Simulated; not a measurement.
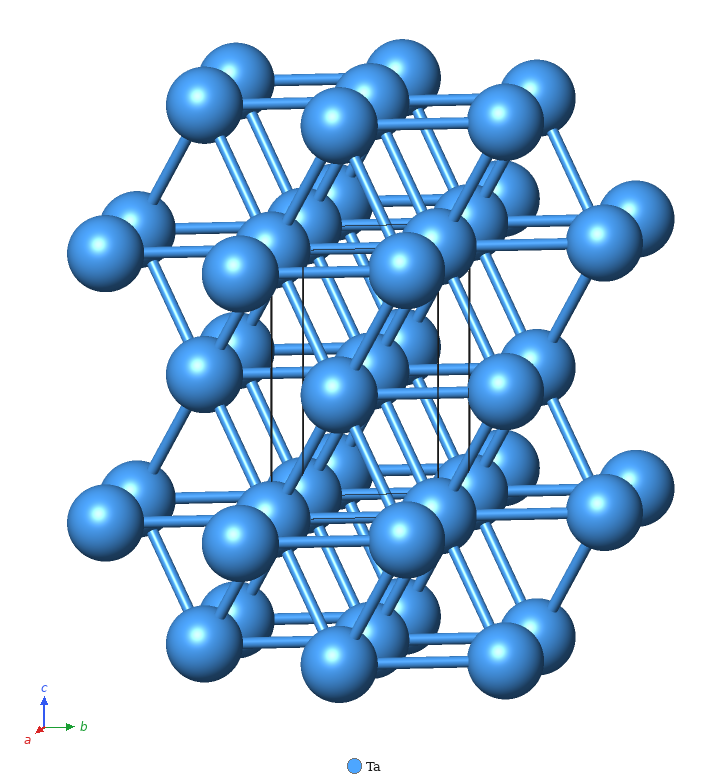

A ball-and-stick rendering, viewed slightly off an axis. Atoms at the boundary of the unit cell (the box) are drawn once for each face, edge or corner they touch. Every bond is drawn to its end, so some atoms lie outside the box.

The box has a = 2.88 Å, b = 2.88 Å, c = 4.67 Å, α = 90.00°, β = 90.00°, γ = 109.11°.

The composition is Ta.

Question: To which atoms is each Ta bonded?

Answer: Eight Ta in a cubic arrangement at about 2.9 Å. Some metal-metal contacts may not be counted.

Question: Is the bonded network molecular, chain-like, layered or three-dimensional?

Answer: The bonds build a three-dimensional framework.

Question: What pseudo-symmetry does the cell have?

Answer: Strictly the space group is Fmmm (No. 69, within 0.01 Å). It is a distorted form of a body-centred cubic structure, space group Im-3m (No. 229) within 0.25 Å: body-centred cubic (W type).

Provenance: a structure based on an entry of the Materials Project. The geometry comes from a coarse first relaxation with DFT PBE, scalar-relativistic, plane waves, PAW.

The PBE cell relaxation behind this (2 atoms in its input) needed 5.9 s (wall time) on 2 threads of Arm Neoverse V1, with a peak memory of 0.31 GiB. Command: `dft run input.yaml --threads 2 --pin off --max-ram 5120MiB --backend cpu --events-out ev --progress --plain --runs-dir out`. The host was shared, and the program was a development build.
